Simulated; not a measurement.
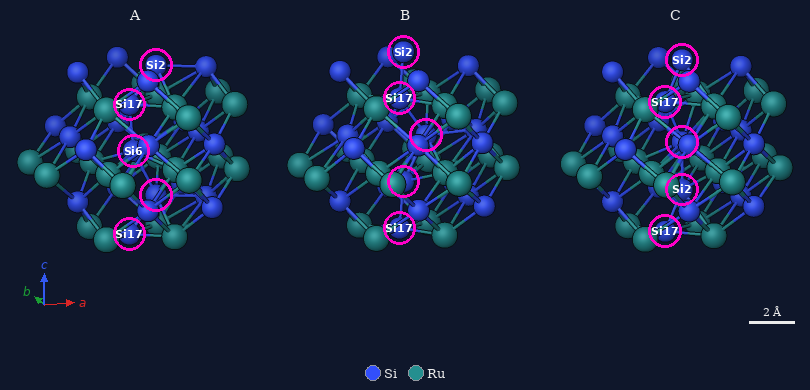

3 geometries from a converged minimum-energy path of a defect cell of composition Si₉Ru₈ (17 atoms in the cell), shuffled. A ball-and-stick model of the atoms within 5.0 Å of the middle of the path, seen slightly off an axis. The atoms that move most are ringed. Bonds to atoms that aren't drawn are left out.

These are results of an electronic-structure code, DFT PBE, scalar-relativistic, plane waves, PAW, not measurements. Settings: plane-wave cutoff 420 eV; k-point mesh 4 × 4 × 4; Gaussian smearing 0.1 eV; 5 movable images; climbing image.

**Which frame is the top of the path?**

C. In order along the path, whose images run from 0 to 6: B (image 1, +0.10 eV), C (image 3, +0.62 eV), A (image 5, +0.10 eV). A Si atom travels furthest, 1.67 Å from end to end, along [−1 0 −1], on a path that bends up to 0.24 Å away from the straight line. It doesn't move alone: Si (1.67 Å) moves with it.

Limits of the set-up: the periodic images lie only 5.9 Å apart, so the values are limited by the cell's size.

Time and hardware: the PBE path search behind this (17 atoms in its input) took 21 min of wall time on 4 threads of Arm Neoverse V2, with a peak memory of 2.7 GiB. The host was shared, so the time is rough. The program was a development build.
